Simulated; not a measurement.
HfO₂

Input file:

```
crystal:
  lattice:
    - [4.81353299, 0.0, 0.0]
    - [0.0, 4.81353299, 0.0]
    - [0.0, 0.0, 3.20541541]
  atoms:
    - { symbol: Hf, position: [0.0, 0.0, 0.0] }
    - { symbol: Hf, position: [0.5, 0.5, 0.5] }
    - { symbol: O, position: [0.19495512, 0.80504488, 0.5] }
    - { symbol: O, position: [0.30504488, 0.30504488, 0.0] }
    - { symbol: O, position: [0.69495512, 0.69495512, 0.0] }
    - { symbol: O, position: [0.80504488, 0.19495512, 0.5] }
basis:
  ecutwfc: 420
kpoints:
  mp_grid: { grid: [6, 6, 8] }
hamiltonian:
  xc: pbesol
scf:
  occupations: { method: gaussian, width: 0.02 }
output:
  forces: true
  stress: true
  eigenvalues: true
  write_density: true
  write_potential: true
  elf: true
  volumetric_format: npy
relax:
  adjacent_minimum: "off"
  f_tol: 0.005
  max_steps: 80
  cell: { stress_tol: 0.05 }
```

Run with:

```sh
dft run input.yaml --threads 4 --pin off --max-ram 10240MiB --backend cpu --events-out ev --progress --plain --runs-dir out
```

Below, planes, directions and counts refer to the conventional cell (a = 4.83 Å, b = 4.83 Å, c = 3.21 Å, α = 90.00°, β = 90.00°, γ = 90.00°).

The fields are those of the relaxed geometry.

Space group P4₂/mnm; a cell that goes back to a database of computed crystals (as listed there, or changed since), not necessarily the ambient phase.

All numbers below come from DFT PBEsol, scalar-relativistic, plane waves, PAW.

> What can the converged valence pseudo-density and electron localisation function tell about the bonding?

Hf–O (2.08 Å): ρ is about 0.77 e/Å³ halfway; the ELF peaks at about 0.85 in the valence shell of O, 0.6 Å from its nucleus, and drops to about 0.20 between the two atoms (no localised pair shows between them).
Hf–Hf (3.21 Å): ρ at the midpoint is about 0.22 e/Å³; the ELF is about 0.10 at the midpoint (no localised pair shows between them).

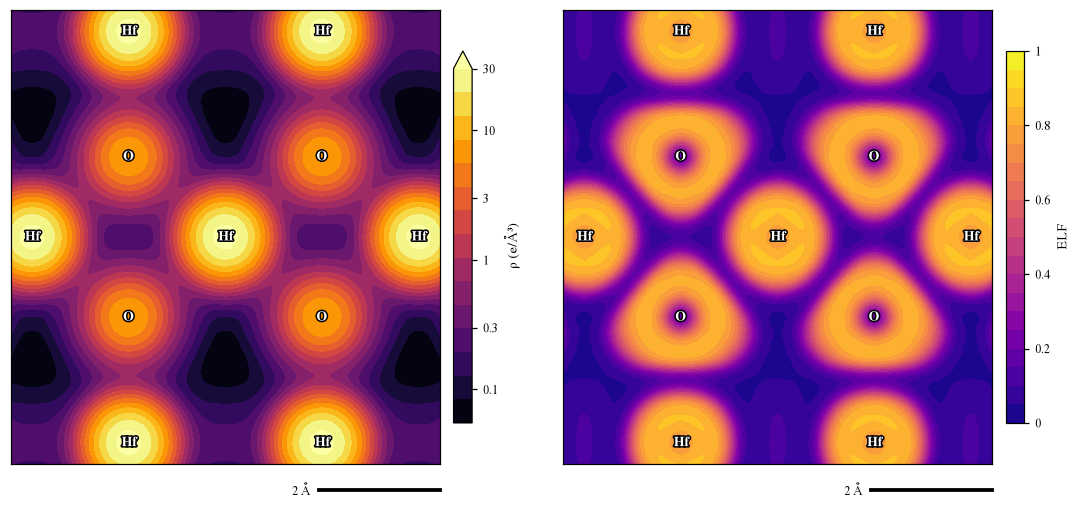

Computed valence pseudo-density and electron localisation function on the (110) plane of the conventional cell, in this order. 

Core electrons are frozen (PAW), and the valence fields are smoothed inside the atomic spheres.

A run of the PBEsol cell relaxation behind this (6 atoms in its input) took 8.1 s of wall time on 4 threads of AMD EPYC 9R45 (Zen 5), with a peak memory of 0.57 GiB. The host was shared, and the program was a development build.
